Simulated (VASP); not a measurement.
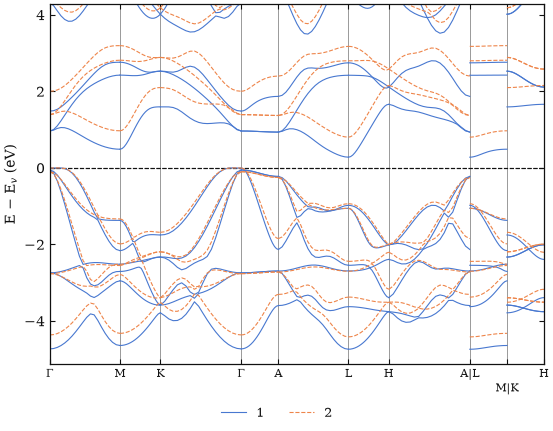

Band structures of CdI2-type ZrSe₂, space group P-3m1, 3 atoms in the cell (a = 3.798 Å, c = 6.192 Å (hexagonal axes)), by two methods on the same cell. Each is counted from its own valence-band top.

### Which curve is which? The methods: TB-mBJ, LDA.

1 is LDA; 2 is TB-mBJ. LDA gives a gap of 0.28 eV along the path and TB-mBJ gives a gap of 0.80 eV along the path.

Settings. LDA: VASP PAW LDA potentials, release 64 (Zr_sv, Se), no spin polarisation, no spin-orbit coupling, 8×8×6 k mesh, 520 eV cutoff, Gaussian smearing of 0.02 eV (VASP 6.6.1). TB-mBJ: VASP PAW PBE potentials, release 64 (Zr_sv, Se), no spin polarisation, no spin-orbit coupling, 8×8×6 k mesh, 520 eV cutoff, Gaussian smearing of 0.02 eV (VASP).

Spin-orbit coupling is left out, which matters for Se. LDA, GGA and most meta-GGA functionals understate gaps. TB-mBJ: the PAW data sets were made with another functional. TB-mBJ: this is a model potential built to give gaps, with no total energy.

Wall times with 3 atoms in the input: LDA band structure, 2.7 min; TB-mBJ band structure, 6.8 min. They ran on one MPI rank of Intel Xeon Platinum 8259CL (Skylake/Cascade Lake). The times give a sense of scale, and aren't a controlled comparison. The hosts were shared with other jobs, which can slow a run.
